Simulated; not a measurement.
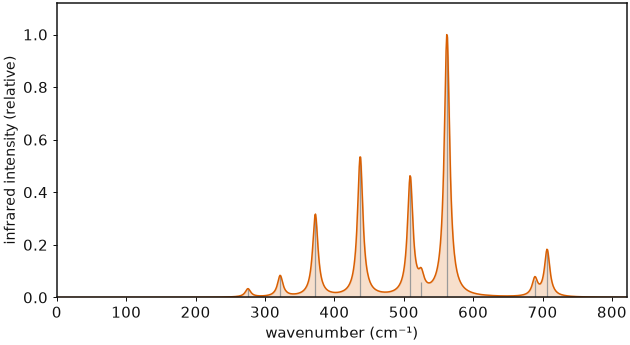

The plot gives the computed infrared spectrum of the zone-centre phonons for Al₂O₃, space group R-3 (No. 148). Lines are broadened by Lorentzians of 9.4 cm⁻¹ full width; the spectrum is scaled to its strongest line. These are zero-field (TO) frequencies; inactive modes don't show.

Starting cell:
```yaml
crystal:
  lattice:
    - [2.40719, 1.38979, 4.48163]
    - [-2.40719, 1.38979, 4.48163]
    - [0.00000, -2.77959, 4.48163]
  atoms:
    - { symbol: Al, position: [0.00000, 0.00000, 0.00000] }
    - { symbol: Al, position: [0.50000, 0.50000, 0.50000] }
    - { symbol: Al, position: [0.69327, 0.69327, 0.69327] }
    - { symbol: Al, position: [0.30673, 0.30673, 0.30673] }
    - { symbol: O, position: [0.39575, 0.10837, 0.72080] }
    - { symbol: O, position: [0.89163, 0.27920, 0.60425] }
    - { symbol: O, position: [0.27920, 0.60425, 0.89163] }
    - { symbol: O, position: [0.72080, 0.39575, 0.10837] }
    - { symbol: O, position: [0.10837, 0.72080, 0.39575] }
    - { symbol: O, position: [0.60425, 0.89163, 0.27920] }
```

How it was computed, with an electronic-structure code: perturbation theory at the zone centre of a relaxed insulator, optical modes (intensities summed over a level), dielectric tensors and Born charges, a negative frequency is imaginary, spin-unpolarised plane waves. Level: PBEsol.

```
            setting   value
periodic directions       3
         potentials     PAW
        wave cutoff  420 eV
             k mesh   6×6×6
```

Which are the strongest infrared lines?

Answer. The strongest infrared line is at 562.3 cm⁻¹, followed by 437.2 (53 % of it), 509.2 (45 % of it) and 372.5 (31 % of it).

Timing: the PBEsol phonon run behind this took 1.8 min on 4 threads of Arm Neoverse V2, with a peak memory of 1.5 GiB. Command: `dft run input.yaml --threads 4 --pin off --max-ram 6451MiB --backend cpu --events-out ev --progress --plain --runs-dir out`. The host was shared, and the program was a development build.
